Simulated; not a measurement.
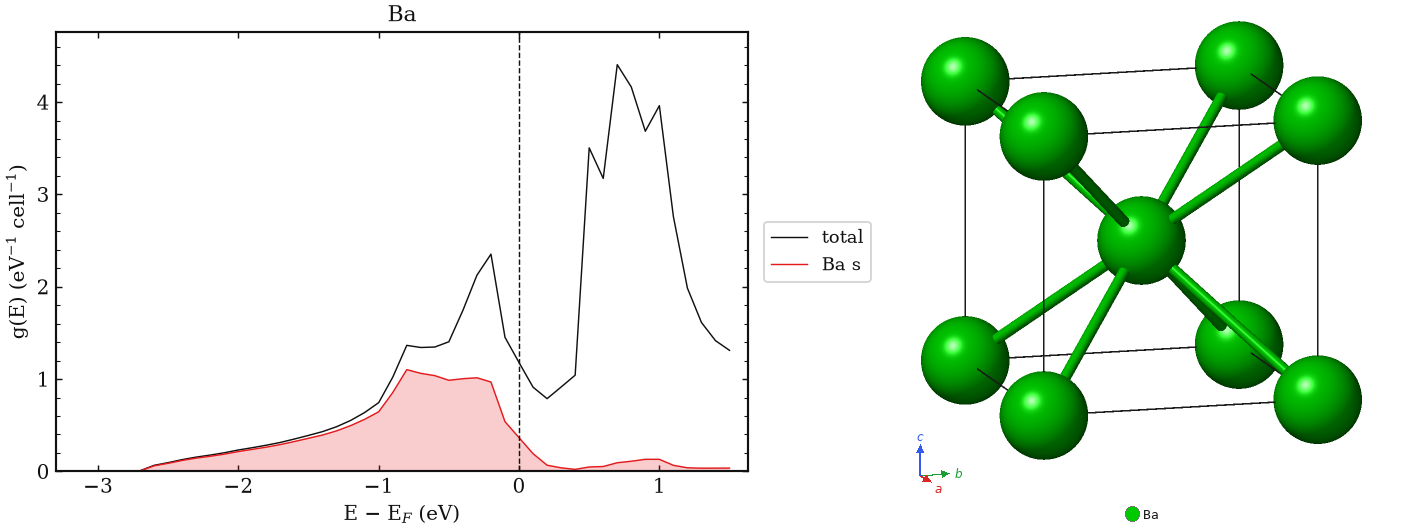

Density of states, beside the structure. Energies are counted from the Fermi level. The partial curves are projected on Löwdin-orthogonalised atomic shells; they sum to less than the total at higher energies, where shells that weren't projected contribute.

System: bcc Ba, space group Im-3m, 1 atom in the primitive cell.

```cif
data_structure
_symmetry_space_group_name_H-M 'Im-3m'
_symmetry_Int_Tables_number 229
_cell_length_a 5.0130
_cell_length_b 5.0130
_cell_length_c 5.0130
_cell_angle_alpha 90.000
_cell_angle_beta 90.000
_cell_angle_gamma 90.000
_cell_volume 125.98
loop_
_atom_site_label
_atom_site_type_symbol
_atom_site_symmetry_multiplicity
_atom_site_Wyckoff_symbol
_atom_site_fract_x
_atom_site_fract_y
_atom_site_fract_z
_atom_site_occupancy
Ba1 Ba 2 a 0.00000 0.00000 0.00000 1
```

Computed with an electronic-structure code: BPBE, built-in PAW, spin-orbit coupling, no magnetisation, 8×8×8 k mesh in the self-consistent step, 420 eV cutoff, Fermi-Dirac smearing of 0.01 eV.

### What is the density of states at the Fermi level?

It is a metal. The density of states is about 1.2 per eV and cell at the Fermi level (mean within 0.1 eV) and changes fast nearby: within 0.3 eV it runs from 0.79 to 2.4 per eV and cell.

The density of states comes from the program's own step for it, whose mesh and broadening can differ from those of the self-consistent step. The potentials were made for another functional.

Time and hardware: the run behind this needed 9.4 s on 2 threads of Arm Neoverse V2. The host was shared, so the time is rough. The program was a development build.
